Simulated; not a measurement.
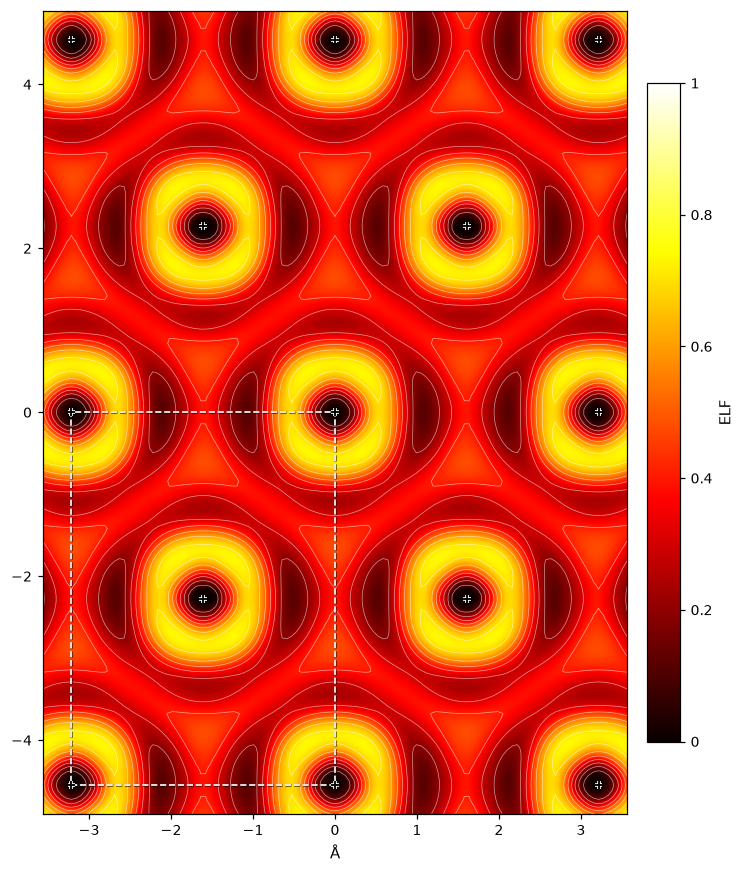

The ELF on a plane through atoms (crosses mark nuclei in the plane).

These are results of DFT PBE, scalar-relativistic, plane waves, PAW, not measurements.

Candidates:
A. SiC, a = 4.38 Å, b = 4.38 Å, c = 4.38 Å, α = 90.00°, β = 90.00°, γ = 90.00°. Space group F-43m; a cell that goes back to a database of computed crystals (as listed there, or changed since), not necessarily the ambient phase.
B. W, a = 3.22 Å, b = 3.22 Å, c = 3.22 Å, α = 90.00°, β = 90.00°, γ = 90.00°. Space group Im-3m; a structure from a database of computed crystals, not necessarily the ambient phase; changed on purpose from its base cell (equal strain along all axes, cell held, atoms relaxed: +1.0 %); computed pressure about −8 GPa in this cell.

Which system is this?

Answer. Candidate B: W on the (11̄0) plane of the conventional cell, which holds W. W–W (2.78 Å): the ELF is about 0.40 at the midpoint.

Wall-clock times with 2 atoms in the input: PBE single point, 2.9 s on one thread of Intel Xeon 6975P-C (Granite Rapids); PBE cell relaxation, 3.3 s on 4 threads of Arm Neoverse V1. This isn't a like-for-like benchmark. The hosts were shared with other jobs. The program was a development build.
